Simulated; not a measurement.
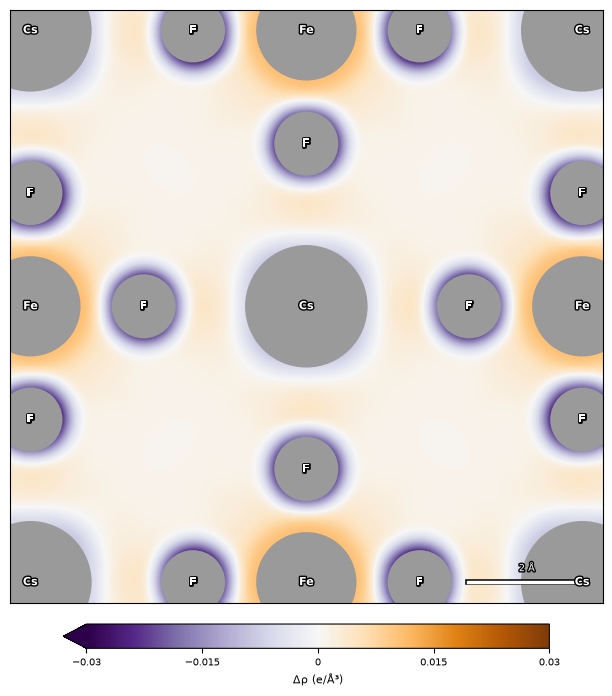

Cs3FeF6: difference of two self-consistent densities at the same geometry, ρ(LDA+U) − ρ(PBE+U), on the (001) plane of the conventional cell. Grey discs cover the cores, where the PAW densities can't be compared. Cores are masked to 1.0 Å (Cs), 0.9 Å (Fe) and 0.6 Å (F).

Space group Fm-3m; not relaxed (largest force 0.4 eV/Å); spin-polarised. Effective Hubbard U: 5.3 eV on Fe d. The cell comes from a database of computed structures, not from a measurement.

Both runs: unnamed code, scalar-relativistic, plane waves and PAW, same cutoff, k-points and PAW files (made with PBE).

Q: What differs between the two levels of theory?

A: Against PBE+U, and outside the masked cores, the largest gain lies at the edge of the masked core of Fe, and the largest loss lies at the edge of the masked core of F. Bader charges are Cs +0.91, Fe +2.08 and F −0.80 e with PBE+U and Cs +0.91, Fe +2.03 and F −0.79 e with LDA+U. At this volume the pressure is 3 GPa with PBE+U and −3 GPa with LDA+U. The gap on the mesh is 3.78 eV with PBE+U and 3.48 eV with LDA+U. The integrated |spin density| goes from 5.0 to 5.0 μB in the cell of the calculation.

Cost: two timed runs behind this (inputs of 10 atoms) needed 83 s of wall time each, on 2 threads of Arm Neoverse N1. Launch command: `dft run input.yaml --threads 2 --pin off --max-ram 4096MiB --backend cpu --events-out ev --progress --plain --runs-dir out`. The hosts were shared with other jobs. The program was a development build.
